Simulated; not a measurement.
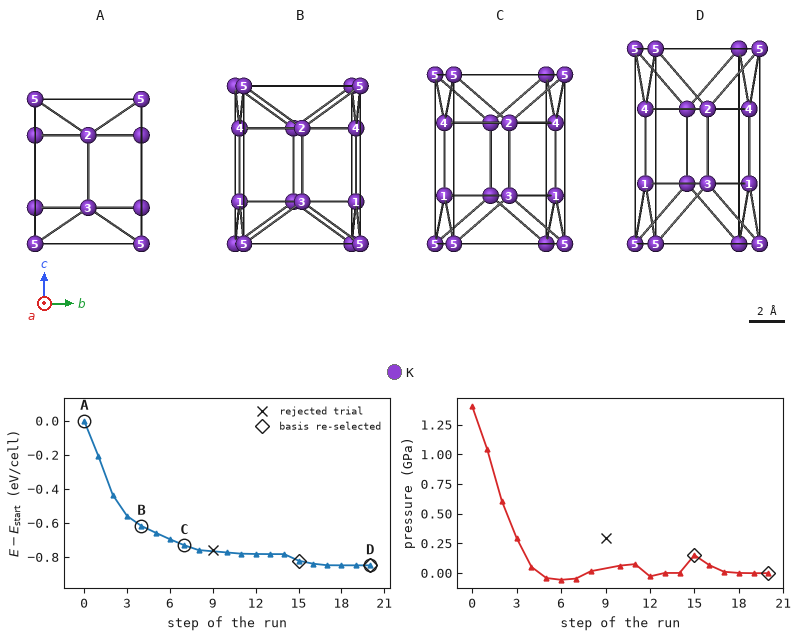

Frames of a relaxation of a crystal of K (set up in Cmmm), marked on the history of the run. A ball-and-stick model of the cell of the calculation, seen along the a axis.

The calculation used an electronic-structure code, DFT PBE, scalar-relativistic, plane waves, PAW. Settings: plane-wave cutoff 420 eV; k-point mesh 6 × 6 × 4; occupations gaussian; smearing width 0.1 eV; no spin polarisation; cell and atoms relaxed; force threshold 0.005 eV/Å; at most 80 steps.

Q: Describe the path.

A: The largest moves relative to the cell, 0.66 Å, are those of K1, K2, K3 and K4. K1 goes along +c. The volume changes by +23.6 %, with a = b 6.649 → 6.122 Å (−7.9 %), c 8.367 → 11.281 Å (+34.8 %), γ 112.4° → 89.9°. Some distances before and after: K1–K3 5.524 → 4.325 Å, K1–K5 3.928 → 4.637 Å, K1–K3 (another image) 3.701 → 4.332 Å, K1–K4 4.183 → 4.314 Å. Among the angles between lasting bonds that change: K5–K1–K5 115.6° → 82.6°, K4–K1–K5 122.2° → 138.7°. The space group, which depends on the tolerance, stays Cmmm (No. 65). Over 17 accepted moves (20 points after the start) the energy falls by 0.848 eV per cell of the calculation. The largest force component goes from 0.24 to 0.001 eV/Å. The pressure goes from 1.40 to 0.00 GPa. The line search rejected the trial step at point 9 of the run, counted from 0. At 2 points the geometry stayed and the basis and grid were re-selected for the new cell (energy shift of 38.5 meV per cell of the calculation at most each time). Cost: 7.8 min on 1 thread of Arm Neoverse V1, with other jobs on the host, peak memory 0.69 GiB. Energy changes below include the shifts from bases selected anew. From step 0 to 4: K atoms move most (0.16 Å), volume +30.3 %, energy −0.617 eV per cell of the calculation. From step 4 to 7: K atoms move most (0.17 Å), volume −5.0 %, energy −0.114 eV per cell of the calculation. From step 7 to 20: K atoms move most (0.27 Å), volume −0.2 %, energy −0.118 eV per cell of the calculation.

```json
{"step": "0", "E − E(0), meV/atom": "0.00", "largest force component, eV/Å": "0.2375", "pressure, GPa": "1.40", "volume, Å³/atom": "68.423", "note": ""}
{"step": "1", "E − E(0), meV/atom": "-41.63", "largest force component, eV/Å": "0.1662", "pressure, GPa": "1.05", "volume, Å³/atom": "71.991", "note": ""}
{"step": "2", "E − E(0), meV/atom": "-86.98", "largest force component, eV/Å": "0.0699", "pressure, GPa": "0.61", "volume, Å³/atom": "77.784", "note": ""}
{"step": "3", "E − E(0), meV/atom": "-111.65", "largest force component, eV/Å": "0.0315", "pressure, GPa": "0.29", "volume, Å³/atom": "83.601", "note": ""}
{"step": "4", "E − E(0), meV/atom": "-123.33", "largest force component, eV/Å": "0.0099", "pressure, GPa": "0.05", "volume, Å³/atom": "89.126", "note": ""}
{"step": "5", "E − E(0), meV/atom": "-131.34", "largest force component, eV/Å": "0.0067", "pressure, GPa": "-0.04", "volume, Å³/atom": "89.155", "note": ""}
{"step": "6", "E − E(0), meV/atom": "-139.00", "largest force component, eV/Å": "0.0135", "pressure, GPa": "-0.06", "volume, Å³/atom": "87.153", "note": ""}
{"step": "7", "E − E(0), meV/atom": "-146.04", "largest force component, eV/Å": "0.0140", "pressure, GPa": "-0.05", "volume, Å³/atom": "84.701", "note": ""}
{"step": "8", "E − E(0), meV/atom": "-151.72", "largest force component, eV/Å": "0.0007", "pressure, GPa": "0.02", "volume, Å³/atom": "81.442", "note": ""}
{"step": "9", "E − E(0), meV/atom": "-151.10", "largest force component, eV/Å": "0.0055", "pressure, GPa": "0.29", "volume, Å³/atom": "75.186", "note": "rejected"}
{"step": "10", "E − E(0), meV/atom": "-154.57", "largest force component, eV/Å": "0.0063", "pressure, GPa": "0.06", "volume, Å³/atom": "79.775", "note": ""}
{"step": "11", "E − E(0), meV/atom": "-155.98", "largest force component, eV/Å": "0.0077", "pressure, GPa": "0.08", "volume, Å³/atom": "78.879", "note": ""}
{"step": "12", "E − E(0), meV/atom": "-156.34", "largest force component, eV/Å": "0.0075", "pressure, GPa": "-0.03", "volume, Å³/atom": "80.721", "note": ""}
{"step": "13", "E − E(0), meV/atom": "-156.47", "largest force component, eV/Å": "0.0035", "pressure, GPa": "0.00", "volume, Å³/atom": "80.363", "note": ""}
{"step": "14", "E − E(0), meV/atom": "-156.48", "largest force component, eV/Å": "0.0005", "pressure, GPa": "0.00", "volume, Å³/atom": "80.433", "note": ""}
{"step": "15", "E − E(0), meV/atom": "-164.18", "largest force component, eV/Å": "0.0011", "pressure, GPa": "0.15", "volume, Å³/atom": "80.433", "note": "same geometry, new basis"}
{"step": "16", "E − E(0), meV/atom": "-167.70", "largest force component, eV/Å": "0.0000", "pressure, GPa": "0.07", "volume, Å³/atom": "82.581", "note": ""}
{"step": "17", "E − E(0), meV/atom": "-169.54", "largest force component, eV/Å": "0.0013", "pressure, GPa": "0.01", "volume, Å³/atom": "84.172", "note": ""}
{"step": "18", "E − E(0), meV/atom": "-169.65", "largest force component, eV/Å": "0.0017", "pressure, GPa": "0.00", "volume, Å³/atom": "84.491", "note": ""}
{"step": "19", "E − E(0), meV/atom": "-169.66", "largest force component, eV/Å": "0.0010", "pressure, GPa": "0.00", "volume, Å³/atom": "84.556", "note": ""}
{"step": "20", "E − E(0), meV/atom": "-169.69", "largest force component, eV/Å": "0.0010", "pressure, GPa": "0.00", "volume, Å³/atom": "84.556", "note": "same geometry, new basis"}
```
